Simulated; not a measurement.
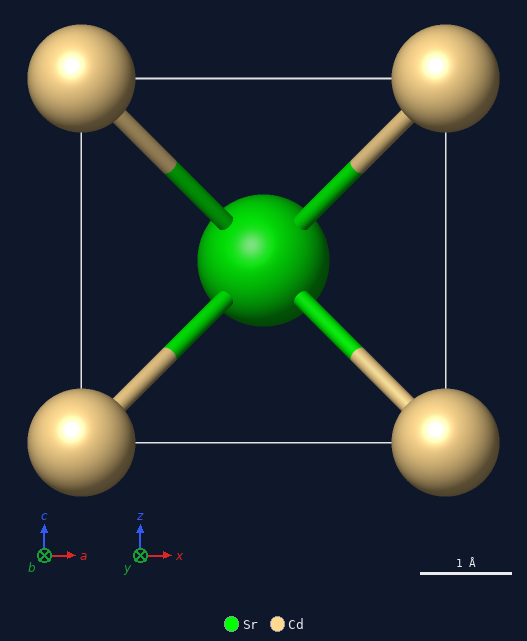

A crystal of SrCd (Pm-3m): the cell is strained equally along x and y and separately along z, with the atoms kept at their fractional coordinates. x, y and z are the Cartesian axes of the input. The picture shows the reference cell. The picture is a ball-and-stick view of the cell of the calculation, seen along the b axis.

The calculation used DFT PBEsol, scalar-relativistic, plane waves, PAW. (plane-wave cutoff 420 eV; k-point mesh 12 × 12 × 12; occupations gaussian; smearing width 0.15 eV; no spin polarisation). Energies (free energies at the smearing named) are counted from the cell as listed in its source, which wasn't relaxed.

Input file:
```yaml
crystal:
  lattice:
    - [4.003, 0.0, 0.0]
    - [0.0, 4.003, 0.0]
    - [0.0, 0.0, 4.003]
  atoms:
    - { symbol: Sr, position: [0.5, 0.5, 0.5] }
    - { symbol: Cd, position: [0.0, 0.0, 0.0] }
basis:
  ecutwfc: 420
kpoints:
  mp_grid: { grid: [12, 12, 12] }
hamiltonian:
  xc: pbesol
scf:
  occupations: { method: gaussian, width: 0.15 }
output:
  forces: true
  stress: true
  eigenvalues: true
  write_density: true
  write_potential: true
  elf: true
  volumetric_format: npy
```

Launched with:
```bash
dft run input.yaml --threads 1 --pin off --max-ram 2560MiB --backend cpu --events-out ev --progress --plain --runs-dir out
```

### What energies does the calculation give on a grid with rows −0.050, −0.025, 0.000, 0.025, 0.050 and columns −0.050, −0.025, 0.000, 0.025, 0.050 (strain along x and y; strain along z)?

Rows: strain along x and y; columns: strain along z; values in meV/atom.

```
        −0.050  −0.025  0.000  0.025  0.050
−0.050    53.6    34.3   21.1   13.7   11.9
−0.025    19.3     8.0    2.1    1.0    4.6
 0.000     4.6    −0.4    0.0    4.6   12.9
 0.025     6.7     6.4   11.7   21.2   33.9
 0.050    23.4    26.6   35.3   48.6   65.1
```

In pairs of (strain along x and y; strain along z): the lowest computed point lies at (0.000, −0.025) (−0.4 meV/atom), the highest at (0.050, 0.050) (65.1 meV/atom). The valley is tilted: raising the in-plane strain is made harder by raising the strain along z (cross term 0.61 of the geometric mean of the two curvatures). Over the ranges scanned the energy rises more along the first axis, the in-plane strain. The pressure runs from −3.2 GPa at (0.050, 0.050) to 5.0 GPa at (−0.050, −0.050).

As a map, interpolated between the computed points (dots):

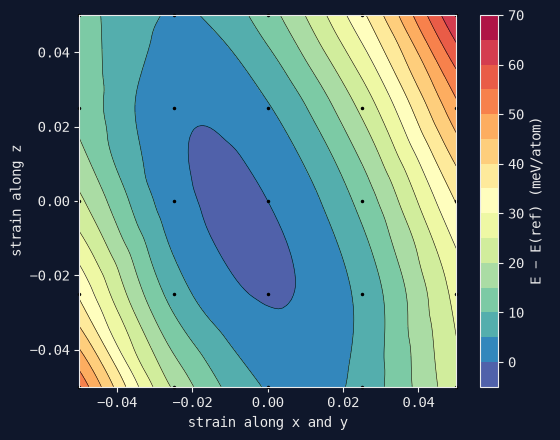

Run times: 25 of the runs behind this (PBEsol single point; inputs of 2 atoms) took 4.4 to 17 s of wall time each (median 12 s), on one thread of Arm Neoverse V1. The hosts were shared with other jobs. The program was a development build.
